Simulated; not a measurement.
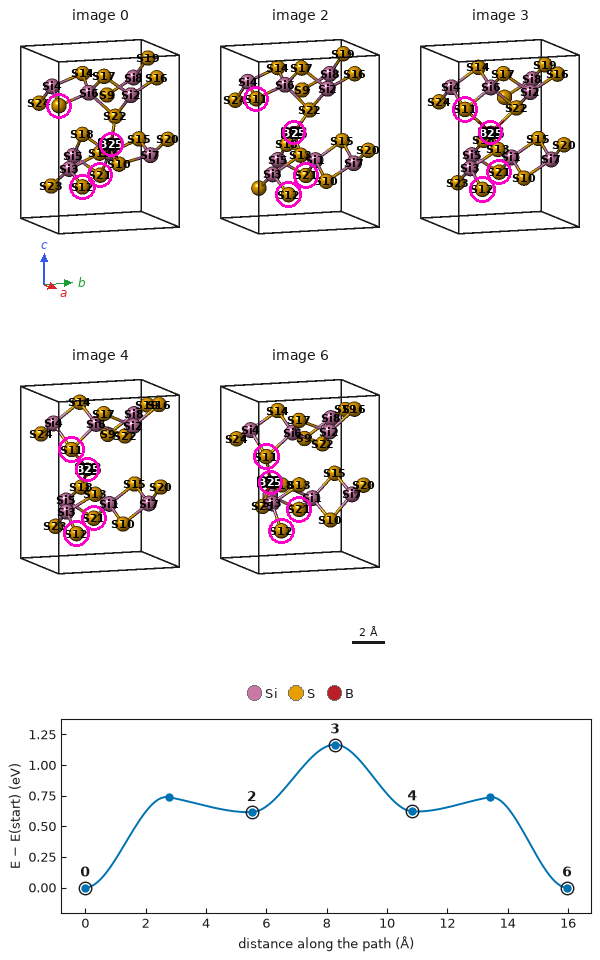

A search for the minimum-energy path of a defect cell of composition Si₈BS₁₆ (cell charge +1) (25 atoms in the cell) by the nudged elastic band. Images are numbered from 0 (start) to 6 (end). Style: ball-and-stick. Shown: the simulation cell (origin moved), slightly off an axis. The atoms that move most are ringed. Bonds to atoms that aren't drawn are left out.

Computed with an electronic-structure code, DFT PBE, scalar-relativistic, plane waves, PAW. Set-up: plane-wave cutoff 420 eV; k-point mesh 2 × 2 × 2; Gaussian smearing 0.02 eV; 5 movable images; climbing image.

What happens along the path, and what is the barrier?

Answer. The two ends have the same energy, and the highest point, image 3, lies 1.17 eV above the start. The profile has 3 maxima (images 1, 3, 5) with a dip at image 2, 4 (+0.62 eV, +0.62 eV), so the process runs in steps. The path has more than one stage, and so few images may leave a stage unresolved. The B atom travels furthest, 2.80 Å from end to end, along [−1 −1 0], on a path that bends up to 1.06 Å away from the straight line. It doesn't move alone: S (1.65 Å), S (1.66 Å) move with it. Breaking: 3 B–S (1.81–1.86 → 3.70–4.73 Å). Forming: 3 B–S (3.70–4.73 → 1.81–1.86 Å). The band converged in 30 iterations. The largest component of the band force went from 1.3 to 0.041 eV/Å. The climbing image converged on the top of the path. Its curvatures weren't checked.

Limits of the set-up: the periodic images lie only 8.5 Å apart, so the values are limited by the cell's size; the cell is charged, on a uniform background, and energies carry no finite-size correction.

The run took 14 min on 4 threads of Intel(R) Xeon(R) Platinum 8488C (Sapphire Rapids) (shared host), peak memory 2.4 GiB.
